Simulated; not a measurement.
Consider W.

Input

```
crystal:
  lattice:
    - [0.0, -1.9991269216, -1.9991269216]
    - [0.0, 1.9991269216, -1.9991269216]
    - [3.9982538432, 0.0, 0.0]
  atoms:
    - { symbol: W, position: [0.5, 0.5, 0.4931970302] }
    - { symbol: W, position: [0.0, 0.0, 0.0068029698] }
basis:
  ecutwfc: 420
kpoints:
  mp_grid: { grid: [16, 16, 12] }
hamiltonian:
  xc: pbesol
  pseudopotentials: { kind: paw, paw: { folder: soft_1 } }
scf:
  occupations: { method: gaussian, width: 0.15 }
output:
  forces: true
  stress: true
  eigenvalues: true
  write_density: true
  write_potential: true
  elf: true
  volumetric_format: npy
```

Command:

```sh
dft run input.yaml --threads 2 --pin off --max-ram 4096MiB --backend cpu --events-out ev --progress --plain --runs-dir out
```

Below, planes, directions and counts refer to the conventional cell (a = 2.83 Å, b = 2.83 Å, c = 4.00 Å, α = 90.00°, β = 90.00°, γ = 90.00°).

Space group P4/nmm; a point of a scan over the structure, not its minimum; not relaxed (largest force 0.9 eV/Å); PAW files of the earlier set (soft_1).

The calculation used DFT PBEsol, scalar-relativistic, plane waves, PAW.

> Predict the valence pseudo-density and electron localisation function between the atoms.

W–W (2.79 Å): ρ at the midpoint is about 0.39 e/Å³; the ELF is about 0.35 at the midpoint.
W–W (2.87 Å): ρ is about 0.35 e/Å³ halfway; the ELF is about 0.35 at the midpoint.

> Does the calculation give a band gap?

It has no gap at the Fermi level in this calculation.

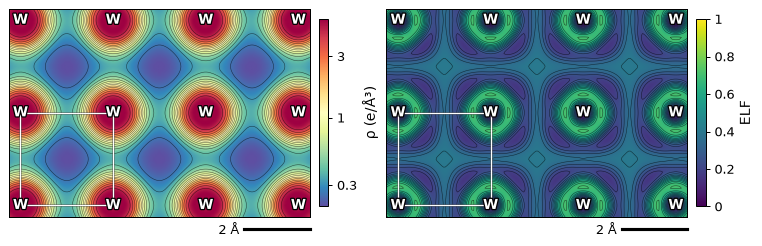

Computed valence pseudo-density and electron localisation function on the (001) plane of the conventional cell, in this order. 

Timing: the PBEsol single point behind this (2 atoms in its input) took 12 s of wall time on 2 threads of Arm Neoverse N1, with a peak memory of 0.41 GiB. The host was shared with other jobs. The program was a development build.
